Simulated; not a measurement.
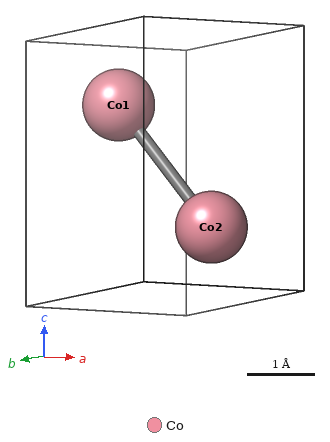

Figure 1. The structure as given in the input (ball-and-stick view of the cell of the calculation, seen at an oblique angle; atoms are numbered from 1 in the order of the input). Near neighbours in the crystal (not all of them lie inside the picture): Co has 12 Co at 2.42 to 2.55 Å.

**Two runs on Co**

System: Co (P-3m1, 2 atoms in the cell).
Method of run 1: Kohn-Sham DFT of a periodic cell, PBEsol, built-in PAW, spin-polarised.

The structure derives from a Materials Project entry. Text and figures count atoms from 1; the logs count them from 0 in places.

**Input, run 1**
```yaml
crystal:
  lattice:
    - [2.4873648738, 0.0, 0.0]
    - [-1.2436824369, 2.1541211692, 0.0]
    - [0.0, 0.0, 4.0632895034]
  atoms:
    - { symbol: Co, position: [0.3333333333, 0.6666666667, 0.740139], spin: 2.0 }
    - { symbol: Co, position: [0.6666666667, 0.3333333333, 0.259861], spin: -2.0 }
hamiltonian:
  xc: pbesol
  pseudopotentials: { kind: paw }
magnetization:
  spin_polarized: true
kpoints:
  mp_grid: { grid: [12, 12, 7] }
scf:
  occupations: { method: fermi_dirac, width: 0.05 }
output:
  forces: true
  stress: true
  eigenvalues: true
```

Launched with:
```bash
dft run input.yaml --threads 2 --pin off --max-ram 5632MiB --backend cpu --events-out ev --progress --plain --runs-dir out
```

Hardware: 2 threads of Arm Neoverse V2, 24 GiB of memory available, shared host.

**Output, shortened to warnings, some set-up lines, iterations and results (run 1)**
```
WARN: the starting moments were not kept: 1 of 2 ended reversed and 1 kept their direction, counting a site from 0.1 μB. The largest reversed, site 0 (counted from 0, in the order of the report's site_moments_mub), started with +2.0 μB and closes at -1.7e0 μB in its sphere. The starting moments cancel, and the net magnetisation is 3.3e0 μB in size, over 0.1 of its absolute magnetisation of 3.5e0 …
Basis set: ecut = 420 eV, 391 PW (Γ), exchange–correlation on 36×36×60 points (8 copies of the dense FFT grid, shifted against one another)
Symmetry: 6 space group operations
k-points: 112 of 1008 (time reversal used)
Initial density: superposition of atomic densities (chi_scale 0.1, normalization cell)
[...]
SCF iter   1: F=—  HF=-10185.524724 eV  |F-HF|=—  |Δ(HF+E_count)|=         —  Δρ=1.25e-1 (↑1.25e-1 ↓1.25e-1)  dr2=3.33e0  dr2_m=1.79e0  M=-0.000 μB ∫|m|=2.391 μB  β_m=0.30  …
SCF iter   2: F=—  HF=-10184.234408 eV  |F-HF|=—  |Δ(HF+E_count)|=    1.29e0  Δρ=5.14e-2 (↑5.14e-2 ↓5.14e-2)  dr2=2.48e-1  dr2_m=4.52e-1  M=-0.000 μB ∫|m|=2.611 μB  β_m=0.39  …
SCF iter   3: F=—  HF=-10184.879198 eV  |F-HF|=—  |Δ(HF+E_count)|=   6.45e-1  Δρ=3.55e-2 (↑3.55e-2 ↓3.55e-2)  dr2=8.01e-3  dr2_m=2.47e-1  M=-0.000 μB ∫|m|=2.467 μB  β_m=0.68  …
SCF iter   4: F=—  HF=-10185.513607 eV  |F-HF|=—  |Δ(HF+E_count)|=   6.34e-1  Δρ=2.30e-2 (↑2.30e-2 ↓2.29e-2)  dr2=4.70e-2  dr2_m=9.32e-2  M=-0.000 μB ∫|m|=2.104 μB  β_m=0.84  …
SCF iter   5: F=—  HF=-10185.538451 eV  |F-HF|=—  |Δ(HF+E_count)|=   2.48e-2  Δρ=1.11e-2 (↑1.09e-2 ↓1.11e-2)  dr2=1.69e-1  dr2_m=9.54e-3  M=-0.001 μB ∫|m|=1.919 μB  β_m=0.66  …
[... 9 lines ...]
SCF iter  15: F=—  HF=-10185.934184 eV  |F-HF|=—  |Δ(HF+E_count)|=   6.12e-7  Δρ=5.17e-5 (↑5.17e-5 ↓2.12e-5)  dr2=7.43e-7  dr2_m=1.60e-7  M=-3.262 μB ∫|m|=3.558 μB  β_m=0.66  …
SCF iter  16: F=—  HF=-10185.934184 eV  |F-HF|=—  |Δ(HF+E_count)|=   4.65e-8  Δρ=2.24e-5 (↑2.24e-5 ↓1.58e-5)  dr2=2.09e-7  dr2_m=1.94e-8  M=-3.262 μB ∫|m|=3.558 μB  β_m=0.62  …
SCF iter  17: F=—  HF=-10185.934184 eV  |F-HF|=—  |Δ(HF+E_count)|=   2.03e-9  Δρ=3.65e-6 (↑3.65e-6 ↓1.51e-6)  dr2=1.57e-9  dr2_m=9.37e-10  M=-3.262 μB ∫|m|=3.558 μB  β_m=0.76 …
SCF iter  18: F=-10185.934184 eV  HF=-10185.934184 eV  |F-HF|=6.53e-9  |Δ(HF+E_count)|=  4.57e-10  Δρ=5.02e-6 (↑5.02e-6 ↓1.12e-6)  dr2=7.31e-9  dr2_m=8.63e-10  M=-3.262 μB …
SCF 1 converged in 18 iterations: F = -10185.934184 eV  dr2 = 7.31e-9
WARN: the starting moments were not kept: 1 of 2 ended reversed and 1 kept their direction, counting a site from 0.1 μB. The largest reversed, site 0 (counted from 0, in the order of the report's site_moments_mub), started with +2.0 μB and closes at -1.7e0 μB in its sphere. The starting moments …
SCF converged after 18 iterations
Magnetization: -3.2616 μB (15.3692 up, 18.6308 down)
Absolute magnetization: 3.5592 μB (∫|ρ↑−ρ↓|, with the PAW one-centre terms)
Spin contamination: 0.0517 ħ² per cell (⟨S²⟩ above its minimum at these occupations)
Per-site moments (μB) at R_I (Å): [(-1.7003830496672192, 0.9994691688402235), (-1.7003627604439324, 0.9994691688402235)]
Free energy (F): -10185.934184 eV
Harris-Foulkes:  -10185.934184 eV  (|F-HF|=6.53e-9)
Internal energy: -10185.919104 eV  (E = F + TS)
E sigma→0 (E₀):  -10185.926644 eV
Entropy (-TS):   -0.015080 eV (-7.540 meV/atom)
Fermi energy:    18.460329 eV
--- Per-component energies (eV) ---
  E_band       = -493.362729
  E_kinetic    = 907.135545
  E_local      = -5687.063449  (includes V_loc(G=0)·N_el)
  E_nonlocal   = 911.271864
  E_hartree    = 2378.695851
  E_xc         = -315.308960
  E_vxc        = -408.764666  (∫ρ·V_xc dr)
  E_paw        = -2964.866567  (= ΣΔE_a)
  E_vpaw       = -973.333001  (= ΣTr[D̂ρ^β])
  E_aug_tail   = 0.000118  (compensation charges beyond the density's cutoff)
  E_ewald      = -5416.160346
  E_core_change = 0.376838  (= ΣΔE_core)
  E_smearing   = -0.015080  (= −TS)
  E_closure    = -0.000000  (closes the sum)
  Σ components = -10185.934184   (vs F -10185.934184, Δ=0.00e0)
--- Forces (eV/Å), atoms counted from 1 ---
  atom   1  Co     0.00000000    -0.00000000     0.44248546
  atom   2  Co    -0.00000000     0.00000000    -0.44249920
  max |Σ_I F_I| component: 1.37e-5 eV/Å
--- Stress (GPa, compression-positive) ---
       -8.367340       0.000000      -0.000000
        0.000000      -8.367340      -0.000000
[...]
```

The input of run 2 differs as follows (lines with − go, lines with + come):
```diff
-    - { symbol: Co, position: [0.6666666667, 0.3333333333, 0.259861], spin: -2.0 }
+    - { symbol: Co, position: [0.6666666667, 0.3333333333, 0.259861], spin: 2.0 }
```

How does run 2 compare with run 1?

The energy is the same within 0.01 meV per atom. The net moment of the cell goes from −3.26 to 3.26 μB. The SCF takes 10 iterations against 18. On the same kind of shared host run 2 took about 0.31 times as long.

**Output, shortened to warnings, some set-up lines, iterations and results (run 2)**
```
Basis set: ecut = 420 eV, 391 PW (Γ), exchange–correlation on 36×36×60 points (8 copies of the dense FFT grid, shifted against one another)
Symmetry: 12 space group operations
k-points: 112 of 1008
Initial density: superposition of atomic densities (chi_scale 0.1, normalization cell)
[...]
SCF iter   1: F=—  HF=-10185.630451 eV  |F-HF|=—  |Δ(HF+E_count)|=         —  Δρ=8.91e-2 (↑6.78e-2 ↓8.91e-2)  dr2=3.01e0  dr2_m=5.43e-2  M=3.482 μB ∫|m|=3.618 μB  β_m=0.30  …
SCF iter   2: F=—  HF=-10184.632755 eV  |F-HF|=—  |Δ(HF+E_count)|=   9.98e-1  Δρ=3.40e-2 (↑1.16e-2 ↓3.40e-2)  dr2=2.40e-1  dr2_m=6.15e-2  M=3.515 μB ∫|m|=3.692 μB  β_m=0.35  …
SCF iter   3: F=—  HF=-10185.135620 eV  |F-HF|=—  |Δ(HF+E_count)|=   5.03e-1  Δρ=1.65e-2 (↑1.65e-2 ↓7.95e-3)  dr2=1.81e-2  dr2_m=1.98e-2  M=3.451 μB ∫|m|=3.669 μB  β_m=0.49  …
SCF iter   4: F=—  HF=-10185.668700 eV  |F-HF|=—  |Δ(HF+E_count)|=   5.33e-1  Δρ=1.36e-2 (↑1.36e-2 ↓1.11e-2)  dr2=6.78e-2  dr2_m=3.58e-3  M=3.373 μB ∫|m|=3.625 μB  β_m=0.49  …
SCF iter   5: F=—  HF=-10185.837437 eV  |F-HF|=—  |Δ(HF+E_count)|=   1.69e-1  Δρ=1.02e-2 (↑8.98e-3 ↓1.02e-2)  dr2=4.44e-2  dr2_m=1.72e-3  M=3.324 μB ∫|m|=3.595 μB  β_m=0.63  …
SCF iter   6: F=—  HF=-10185.928538 eV  |F-HF|=—  |Δ(HF+E_count)|=   9.11e-2  Δρ=1.16e-3 (↑1.06e-3 ↓1.16e-3)  dr2=4.26e-4  dr2_m=1.29e-4  M=3.276 μB ∫|m|=3.565 μB  β_m=0.81  …
SCF iter   7: F=—  HF=-10185.934128 eV  |F-HF|=—  |Δ(HF+E_count)|=   5.59e-3  Δρ=2.92e-4 (↑2.92e-4 ↓2.58e-4)  dr2=2.18e-6  dr2_m=1.41e-5  M=3.263 μB ∫|m|=3.559 μB  β_m=0.88  …
SCF iter   8: F=—  HF=-10185.934185 eV  |F-HF|=—  |Δ(HF+E_count)|=   5.64e-5  Δρ=1.03e-4 (↑1.03e-4 ↓4.03e-5)  dr2=7.33e-7  dr2_m=9.72e-7  M=3.262 μB ∫|m|=3.558 μB  β_m=0.94  …
SCF iter   9: F=—  HF=-10185.934184 eV  |F-HF|=—  |Δ(HF+E_count)|=   2.74e-7  Δρ=1.63e-5 (↑2.64e-6 ↓1.63e-5)  dr2=2.63e-8  dr2_m=1.60e-8  M=3.262 μB ∫|m|=3.558 μB  β_m=0.97  …
SCF iter  10: F=-10185.934184 eV  HF=-10185.934184 eV  |F-HF|=1.06e-10  |Δ(HF+E_count)|=  6.97e-10  Δρ=8.29e-7 (↑8.29e-7 ↓6.96e-7)  dr2=1.16e-10  dr2_m=3.19e-11  M=3.262 μB …
SCF 1 converged in 10 iterations: F = -10185.934184 eV  dr2 = 1.16e-10
SCF converged after 10 iterations
Magnetization: 3.2616 μB (18.6308 up, 15.3692 down)
Absolute magnetization: 3.5592 μB (∫|ρ↑−ρ↓|, with the PAW one-centre terms)
Spin contamination: 0.0517 ħ² per cell (⟨S²⟩ above its minimum at these occupations)
Per-site moments (μB) at R_I (Å): [(1.700374941539961, 0.9994691688402235), (1.7003749415399616, 0.9994691688402235)]
Free energy (F): -10185.934184 eV
Harris-Foulkes:  -10185.934184 eV  (|F-HF|=1.06e-10)
Internal energy: -10185.919105 eV  (E = F + TS)
E sigma→0 (E₀):  -10185.926644 eV
Entropy (-TS):   -0.015080 eV (-7.540 meV/atom)
Fermi energy:    18.460338 eV
--- Per-component energies (eV) ---
  E_band       = -493.362400
  E_kinetic    = 907.135566
  E_local      = -5687.061856  (includes V_loc(G=0)·N_el)
  E_nonlocal   = 911.271410
  E_hartree    = 2378.694572
  E_xc         = -315.309016
  E_vxc        = -408.764741  (∫ρ·V_xc dr)
  E_paw        = -2964.866390  (= ΣΔE_a)
  E_vpaw       = -973.332849  (= ΣTr[D̂ρ^β])
  E_aug_tail   = 0.000118  (compensation charges beyond the density's cutoff)
  E_ewald      = -5416.160346
  E_core_change = 0.376838  (= ΣΔE_core)
  E_smearing   = -0.015080  (= −TS)
  E_closure    = 0.000000  (closes the sum)
  Σ components = -10185.934184   (vs F -10185.934184, Δ=0.00e0)
--- Forces (eV/Å), atoms counted from 1 ---
  atom   1  Co     0.00000000    -0.00000000     0.44250245
  atom   2  Co    -0.00000000     0.00000000    -0.44250245
  max |Σ_I F_I| component: 1.11e-16 eV/Å
--- Stress (GPa, compression-positive) ---
       -8.367365       0.000000      -0.000000
        0.000000      -8.367365      -0.000000
       -0.000000      -0.000000     -11.258578
  P = ⅓ Tr σ = -9.3311 GPa (-93.311 kbar)
```

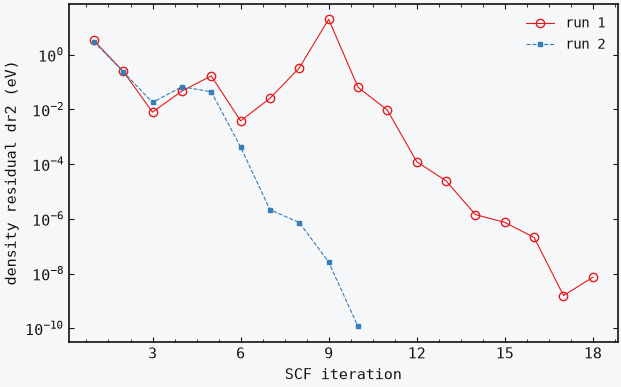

Figure 2. Convergence of the two runs: density residual dr2 against the SCF iteration. Run 1 takes 18 iterations in all, and run 2 takes 10.

**The two runs side by side**

| quantity | run 1 | run 2 |
| --- | --- | --- |
| outcome | converged | converged |
| free energy per atom (eV) | −5092.9671 | −5092.9671 |
| energy per atom, smearing taken to zero (eV) | −5092.9633 | −5092.9633 |
| gap on the mesh (eV) | 0.00 | 0.00 |
| net moment of the cell (μB) | −3.26 | 3.26 |
| absolute moment of the cell (μB) | 3.56 | 3.56 |
| pressure (GPa) | −9.33 | −9.33 |
| largest force (eV/Å) | 0.442 | 0.443 |
| SCF iterations | 18 | 10 |
| irreducible k-points | 112 | 112 |
| plane waves at Γ | 391 | 391 |
| wall time (shared host) | 16 s | 5 s |

For both runs: The cell is under a tension of 9.3 GPa at this level, so it is not at its volume of zero pressure. For run 1: Warnings: starting moments were lost or changed.
